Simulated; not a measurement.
Field-gradient calculation of ZrO$_{2}$ (part 1 of 2)

The run: field-gradient calculation of ZrO$_{2}$ (P2₁/c, 12 atoms in the cell). Method and program: DFT, PBE, plane-wave PAW, default files, scalar-relativistic, no spin polarisation.

The structure derives from an entry of the Crystallography Open Database. Figures and captions count atoms from 1; the log counts them from 0 in places.

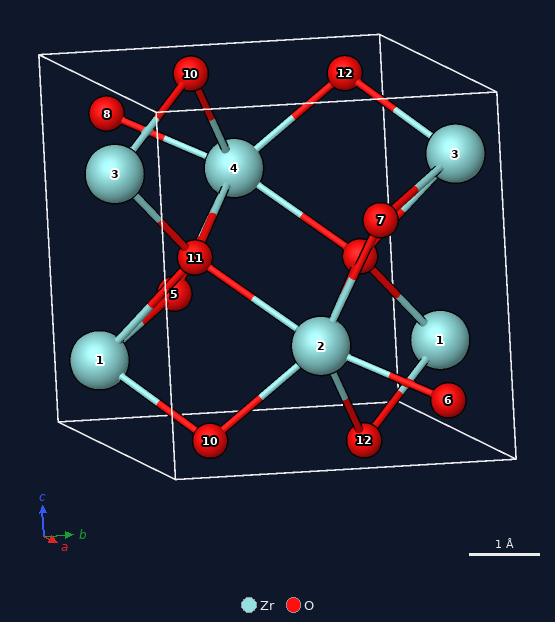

Figure 1. The structure as given in the input (ball-and-stick view of the cell of the calculation, seen slightly off an axis; atoms are numbered from 1 in the order of the input).

The input
```yaml
crystal:
  lattice:
    - [5.14204, 0.0, 0.0]
    - [0.0, 5.20869, 0.0]
    - [-0.8464447908, 0.0, 5.241990369]
  atoms:
    - { symbol: Zr, position: [0.2751, 0.0386, 0.209] }
    - { symbol: Zr, position: [0.7249, 0.5386, 0.291] }
    - { symbol: Zr, position: [0.7249, 0.9614, 0.791] }
    - { symbol: Zr, position: [0.2751, 0.4614, 0.709] }
    - { symbol: O, position: [0.0734, 0.3354, 0.3421] }
    - { symbol: O, position: [0.9266, 0.8354, 0.1579] }
    - { symbol: O, position: [0.9266, 0.6646, 0.6579] }
    - { symbol: O, position: [0.0734, 0.1646, 0.8421] }
    - { symbol: O, position: [0.4506, 0.7581, 0.4795] }
    - { symbol: O, position: [0.5494, 0.2581, 0.0205] }
    - { symbol: O, position: [0.5494, 0.2419, 0.5205] }
    - { symbol: O, position: [0.4506, 0.7419, 0.9795] }
kpoints:
  mp_grid: { grid: [5, 5, 5] }
scf:
  occupations: { method: fermi_dirac, width: 0.01 }
hamiltonian:
  xc: pbe
  pseudopotentials: { kind: paw }
output:
  forces: true
  stress: true
  populations: true
  efg:
    quadrupole_moments_barn: { Zr: -0.176, O: -0.02558 }
    contact_densities: true
  write_density: true
  write_potential: true
  elf: true
  volumetric_format: npy
```

Launch command:
```bash
dft run input.yaml --threads 1 --pin off --max-ram 3072MiB --backend cpu --events-out ev --progress --plain --runs-dir out
```

What the program printed
```
Zr: output.efg is read without spin–orbit coupling, which moves field gradients at and beside such atoms by some per cent and up to a factor of two; PAW files take it under magnetization.noncollinear and magnetization.spin_orbit
Engine: dft, aarch64-unknown-linux-gnu
Pseudopotentials: kind: paw
Pseudopotential: Zr, paw, valence charge 12, recommended cutoff 420 eV (normal), Zr.paw
Pseudopotential: O, paw, valence charge 6, recommended cutoff 420 eV (normal), O.paw
Functional definition: PBE
  parameter kappa = 0.804
  parameter beta = 0.06672455060314922
  exchange = pbe_x(kappa = kappa, mu = beta*pi^2/3)
  correlation = pbe_c(beta = beta)
Crystal: 12 atoms, lattice volume = 140.398 Å³
Basis set: ecut = 420 eV, 2747 PW (Γ), exchange–correlation on 72×72×72 points (8 copies of the dense FFT grid, shifted against one another)
Bands: 60, of which v1, the nominal top of the filled ones, is band 48 counted from 1 (47 counted from 0)
Symmetry: 4 space group operations
Space group: P21/c (ITA 14), of the structure as read, at distance tolerance 5.2e-5 Å
k-points: 39 of 125
Non-local potential: Zr, projectors of the file, l = 0: 3, l = 1: 2, l = 2: 2, l = 3: 2
Non-local potential: O, projectors of the file, l = 0: 2, l = 1: 2, l = 2: 1
PAW form: soft (Blöchl's): semilocal exchange-correlation on the pseudo side does not see the compensation charge
PAW one-centre angular grid: Zr, 590 points (default); XC on 64 Gauss nodes
PAW one-centre angular grid: O, 110 points (default); XC on 64 Gauss nodes
Initial density: superposition of atomic densities (neutral atoms: chi_scale 0, normalization atom), corrected by the library's trained network
Initial wavefunctions: pseudopotential atomic-orbital guess
Functional: x = pbe(κ = 0.804, μ = 0.2195149727645171), c = pbe(β = 0.06672455060314922)
SCF iter   1: F=—  HF=-21296.053358 eV  |F-HF|=—  |Δ(HF+E_count)|=         —  Δρ=3.55e-3  dr2=6.17e-3  ethr=1.77e-3  ⟨swp⟩=5.1  Hψ=8704  notcnv=0  defer=32
preconditioner: auto → Resta (q_TF=auto, 2.561 Å⁻¹)  ε∞=4.1  [insulator: Δε(μ)=3.770 eV  Ē_g=16.720 eV  σ=0.010 eV  W_gap=1.00  n_scr=34 (ndim 8)  ℏωp=29.4 eV  f_vac=0.026  D(μ)=0.00/eV (n_scr^D=0)  ε∞_Penn≈4.1]
SCF iter   2: F=—  HF=-21296.053779 eV  |F-HF|=—  |Δ(HF+E_count)|=   4.21e-4  Δρ=1.84e-3  dr2=1.23e-3  ethr=6.43e-6  ⟨swp⟩=2.3  Hψ=4829  notcnv=0  defer=239
SCF iter   3: F=—  HF=-21296.054667 eV  |F-HF|=—  |Δ(HF+E_count)|=   8.88e-4  Δρ=7.72e-4  dr2=3.24e-4  ethr=1.28e-6  ⟨swp⟩=2.0  Hψ=3266  notcnv=0  defer=239
SCF iter   4: F=—  HF=-21296.054935 eV  |F-HF|=—  |Δ(HF+E_count)|=   2.68e-4  Δρ=9.39e-5  dr2=7.75e-6  ethr=3.38e-7  ⟨swp⟩=2.2  Hψ=3623  notcnv=0  defer=239
SCF iter   5: F=—  HF=-21296.054909 eV  |F-HF|=—  |Δ(HF+E_count)|=   2.62e-5  Δρ=5.73e-5  dr2=3.64e-6  ethr=8.07e-9  ⟨swp⟩=2.0  Hψ=3719  notcnv=0  defer=239
SCF iter   6: F=—  HF=-21296.054909 eV  |F-HF|=—  |Δ(HF+E_count)|=   2.37e-7  Δρ=1.59e-5  dr2=3.52e-7  ethr=3.80e-9  ⟨swp⟩=2.0  Hψ=3237  notcnv=0  defer=239
SCF iter   7: F=-21296.054909 eV  HF=-21296.054909 eV  |F-HF|=2.89e-8  |Δ(HF+E_count)|=   1.45e-7  Δρ=4.18e-6  dr2=2.59e-8  ethr=1.04e-10  ⟨swp⟩=14.6  Hψ=15716  notcnv=0
SCF 1 converged in 7 iterations: F = -21296.054909 eV  dr2 = 2.59e-8
  greatest PAW one-centre occupation: 0.995 electrons in one spin orbital (limit 2), on the Zr atom at site 3 (counted from 0), in its partial waves of l = 0
```

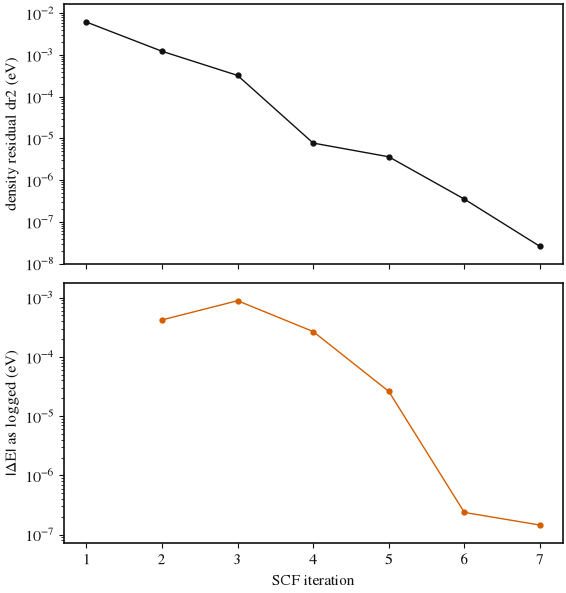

Figure 2. Convergence of the self-consistent field: density residual dr2 and size of the energy change against the SCF iteration. The residual falls at every step.

```
SCF converged after 7 iterations
Free energy (F): -21296.054909 eV
Harris-Foulkes:  -21296.054909 eV  (|F-HF|=2.89e-8)
Internal energy: -21296.054909 eV  (E = F + TS)
E sigma→0 (E₀):  -21296.054909 eV
Fermi energy:    12.387151 eV
--- Per-component energies (eV) ---
  E_band       = -358.432961
  E_kinetic    = 2752.667326
  E_local      = -5071.168883  (includes V_loc(G=0)·N_el)
  E_nonlocal   = 685.750653
  E_hartree    = 1702.963101
  E_xc         = -1247.695459
  E_vxc        = -1530.982549  (∫ρ·V_xc dr)
  E_paw        = -13076.094961  (= ΣΔE_a)
  E_vpaw       = -600.651025  (= ΣTr[D̂ρ^β])
  E_aug_tail   = 0.019932  (compensation charges beyond the density's cutoff)
  E_ewald      = -7042.496619
  E_smearing   = -0.000000  (= −TS)
  E_closure    = 0.000000  (closes the sum)
  Σ components = -21296.054909   (vs F -21296.054909, Δ=0.00e0)
--- Forces (eV/Å), atoms counted from 1 ---
  atom   1  Zr     0.24108706     0.10249041     0.10217101
  atom   2  Zr    -0.24108706     0.10249041    -0.10217101
  atom   3  Zr    -0.24108706    -0.10249041    -0.10217101
  atom   4  Zr     0.24108706    -0.10249041     0.10217101
  atom   5  O     -0.23120659     0.10144962    -0.06923770
  atom   6  O      0.23120659     0.10144962     0.06923770
  atom   7  O      0.23120659    -0.10144962     0.06923770
  atom   8  O     -0.23120659    -0.10144962    -0.06923770
  atom   9  O     -0.14556570    -0.03948885    -0.03482264
  atom  10  O      0.14556570    -0.03948885     0.03482264
  atom  11  O      0.14556570     0.03948885     0.03482264
  atom  12  O     -0.14556570     0.03948885    -0.03482264
  max |Σ_I F_I| component: 1.39e-17 eV/Å
--- Stress (GPa, compression-positive) ---
        5.713845       0.000000       0.332268
        0.000000       5.680212       0.000000
        0.332268       0.000000       5.124442
  P = ⅓ Tr σ = 5.5062 GPa (55.062 kbar)
--- PAW observables at the nuclei: V_zz in 10²¹ V/m², potentials from the cell's mean, atoms counted from 1 ---
  atom   1  Zr V_zz =    +5.638077   η = 0.2520   by run symmetry: allowed   C_q = -23.9937 MHz
            electrostatic potential = -5925.543152 V   contact ρ = 490528.214161 e/Å³
  atom   2  Zr V_zz =    +5.638077   η = 0.2520   by run symmetry: allowed   C_q = -23.9937 MHz
            electrostatic potential = -5925.543152 V   contact ρ = 490528.214161 e/Å³
  atom   3  Zr V_zz =    +5.638077   η = 0.2520   by run symmetry: allowed   C_q = -23.9937 MHz
            electrostatic potential = -5925.543152 V   contact ρ = 490528.214161 e/Å³
  atom   4  Zr V_zz =    +5.638077   η = 0.2520   by run symmetry: allowed   C_q = -23.9937 MHz
            electrostatic potential = -5925.543152 V   contact ρ = 490528.214161 e/Å³
  atom   5  O  V_zz =    +1.162324   η = 0.4592   by run symmetry: allowed   C_q = -0.7189 MHz
            electrostatic potential = -627.892964 V   contact ρ = 2156.814516 e/Å³
  atom   6  O  V_zz =    +1.162324   η = 0.4592   by run symmetry: allowed   C_q = -0.7189 MHz
            electrostatic potential = -627.892964 V   contact ρ = 2156.814516 e/Å³
  atom   7  O  V_zz =    +1.162324   η = 0.4592   by run symmetry: allowed   C_q = -0.7189 MHz
            electrostatic potential = -627.892964 V   contact ρ = 2156.814516 e/Å³
  atom   8  O  V_zz =    +1.162324   η = 0.4592   by run symmetry: allowed   C_q = -0.7189 MHz
            electrostatic potential = -627.892964 V   contact ρ = 2156.814516 e/Å³
  atom   9  O  V_zz =    +1.088377   η = 0.5786   by run symmetry: allowed   C_q = -0.6732 MHz
            electrostatic potential = -627.472110 V   contact ρ = 2156.508407 e/Å³
  atom  10  O  V_zz =    +1.088377   η = 0.5786   by run symmetry: allowed   C_q = -0.6732 MHz
            electrostatic potential = -627.472110 V   contact ρ = 2156.508407 e/Å³
  atom  11  O  V_zz =    +1.088377   η = 0.5786   by run symmetry: allowed   C_q = -0.6732 MHz
            electrostatic potential = -627.472110 V   contact ρ = 2156.508407 e/Å³
  atom  12  O  V_zz =    +1.088377   η = 0.5786   by run symmetry: allowed   C_q = -0.6732 MHz
            electrostatic potential = -627.472110 V   contact ρ = 2156.508407 e/Å³
--- Band table (eV; the first three rows and the last of 39) ---
  k-point 0: bands = ["-36.9483", "-36.8868", "-36.8774", "-36.8770", "-15.6089", "-15.5457", "-15.5342", "-15.1970", "-15.1076", "-15.0550", "-14.9951", "-14.9607", "-14.9192", "-14.8903", "-14.8478", "-14.7675", "-7.0512", "-6.0767", "-5.8816", "-5.7915", "-5.2834", "-5.2002", "-4.9668", "-4.8482", "5.5442", "5.5561", "6.0197", "6.1570", "6.1835", "6.5343", "7.3322", "7.4529", "7.7168", "7.9585", "7.9831", "8.0760", "8.7063", "8.7403", "8.7853", "8.8194", "8.9706", "9.3886", "9.4745", "9.7367", "9.9205", "10.0961", "10.3514", "10.5102", "14.5721", "14.9639", "15.2574", "15.4957", "15.5564", "16.0448", "16.1469", "16.3975", "16.4610", "17.0324", "17.0962", "17.1278"]
  k-point 1: bands = ["-36.9422", "-36.8916", "-36.8781", "-36.8776", "-15.5714", "-15.5094", "-15.4758", "-15.2376", "-15.1654", "-15.0247", "-14.9889", "-14.9850", "-14.9248", "-14.8894", "-14.8567", "-14.8292", "-6.8919", "-6.0269", "-5.8643", "-5.7667", "-5.3334", "-5.2696", "-5.0574", "-4.8909", "5.6452", "5.7338", "6.1060", "6.2524", "6.4305", "6.6648", "7.2100", "7.4337", "7.5758", "7.8225", "7.9826", "8.1913", "8.3566", "8.6186", "8.7156", "8.9557", "9.0254", "9.1941", "9.3691", "9.7020", "9.8686", "10.0565", "10.2389", "10.3749", "14.6341", "14.9633", "15.0611", "15.4327", "15.8249", "16.0435", "16.3242", "16.3597", "16.6029", "16.7514", "17.1205", "17.4987"]
```

Run time: the run behind this (12 atoms in its input) took 63 s (wall time) on one thread of Arm Neoverse N1, with a peak memory of 0.55 GiB. The host was shared, so the time is rough. The program was a development build.
